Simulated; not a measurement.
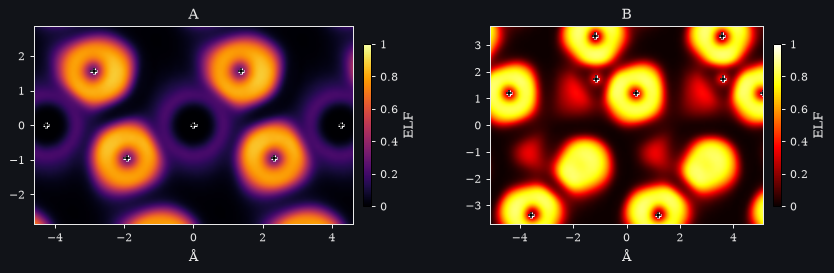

The electron localisation function of 2 systems, each on a plane through atoms (crosses mark nuclei in the plane).

The calculation used an electronic-structure code, DFT LDA+D3(BJ), scalar-relativistic, plane waves, PAW.

System 1: SnO2, the (100) plane of the conventional cell. Space group P-1; a point of a scan over the structure, not its minimum; a structure from a database of computed crystals, not necessarily the ambient phase; not relaxed (largest force 0.9 eV/Å); computed pressure about −4 GPa in this cell; PAW files of the earlier set (soft_1).

```
Sn O
1.0
    -1.60794    2.78504    0.00000
     1.60794    0.92835    3.83848
     3.21589    1.85669   -3.83848
Sn O
2 4
Direct
  0.72749 0.70336 0.27069
  0.27251 0.29664 0.72931
  0.76050 0.23816 0.46064
  0.23950 0.75491 0.04283
  0.76050 0.24509 0.95717
  0.23950 0.76184 0.53936
```

System 2: SiO2, the (011̄) plane of the conventional cell. Space group P3₂21; PAW files of the earlier set (soft_1).

### Match each panel to its system.

Panel A is system 1, SnO2: the plane holds Sn and O. Sn–O (2.09 Å): the ELF peaks at about 0.80 in the valence shell of O, 0.6 Å from its nucleus, and is about 0.30 at the midpoint; no shared electron pair shows on this line. Panel B is system 2, SiO2: the plane holds Si and O. Si–O (1.61 Å): the ELF peaks at about 0.85 between the atoms: a short, strongly polar bond.

Of two timed runs behind this (LDA+D3(BJ) single point; inputs of 6 to 9 atoms), the shorter took 13 s of wall time and the longer 39 s, on 2 threads of Arm Neoverse N1. Launch command: `dft run input.yaml --threads 2 --pin off --max-ram 4096MiB --backend cpu --events-out ev --progress --plain --runs-dir out`. The hosts were shared, and the program was a development build.
